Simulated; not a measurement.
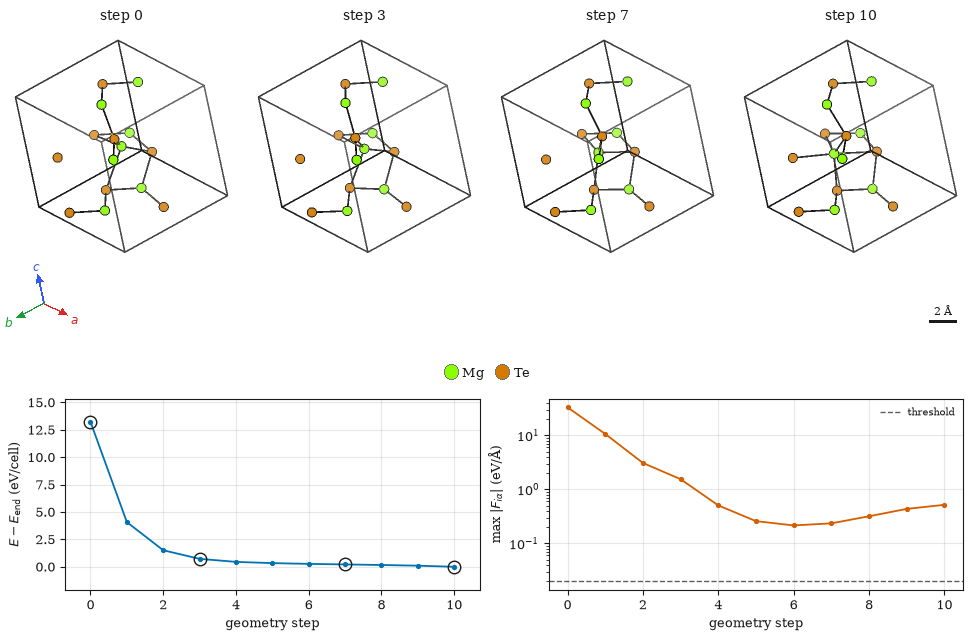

Frames of a relaxation of a defect cell of composition Mg₇Te₈ (cell charge −2) (started half-way along a vacancy jump, in the symmetry of that start), marked on the history of the run. The picture is a ball-and-stick view of the cell of the calculation (origin shifted), seen from a free direction.

Level of theory: DFT PBE, scalar-relativistic, plane waves, PAW. Settings: plane-wave cutoff 420 eV; k-point mesh 4 × 4 × 4; occupations gaussian; smearing width 0.05 eV; no spin polarisation; atoms relaxed in a fixed cell; force threshold 0.02 eV/Å; at most 60 steps.

Question: Describe the path.

Answer: The run was cut off at its time limit before the relaxation converged, so the last structure is only a point on the way. Over 10 geometry steps the energy falls by 13.232 eV per cell of the calculation. The largest force component goes from 33 to 0.52 eV/Å. The largest move is that of a Mg atom, 1.50 Å along [1 3 1]. Largest moves by element: Mg 1.50 Å, Te 0.49 Å. The lattice vectors keep their values. Among the contacts that change: Mg–Te 4.883 → 3.230 Å, Mg–Te 1.634 → 2.843 Å, Mg–Te 3.646 → 2.815 Å, Mg–Te 3.100 → 3.433 Å. New near contacts form: Mg–Te (4.88 → 3.23 Å). Bond angles that change, for instance: Te–Mg–Te 150.9° → 88.0°, Mg–Te–Mg 154.6° → 177.2°, Mg–Te–Mg 125.1° → 108.5°. Cost: 18 min on 4 threads of Arm Neoverse V1, on a shared host, peak memory 2.6 GiB. From step 0 to 3: a Mg atom moves most (0.54 Å), energy −12.509 eV per cell of the calculation. From step 3 to 7: a Mg atom moves most (0.75 Å), energy −0.511 eV per cell of the calculation. From step 7 to 10: a Mg atom moves most (0.58 Å), energy −0.213 eV per cell of the calculation.

Limits of the set-up: the cell is charged, on a uniform background, and energies carry no finite-size correction.
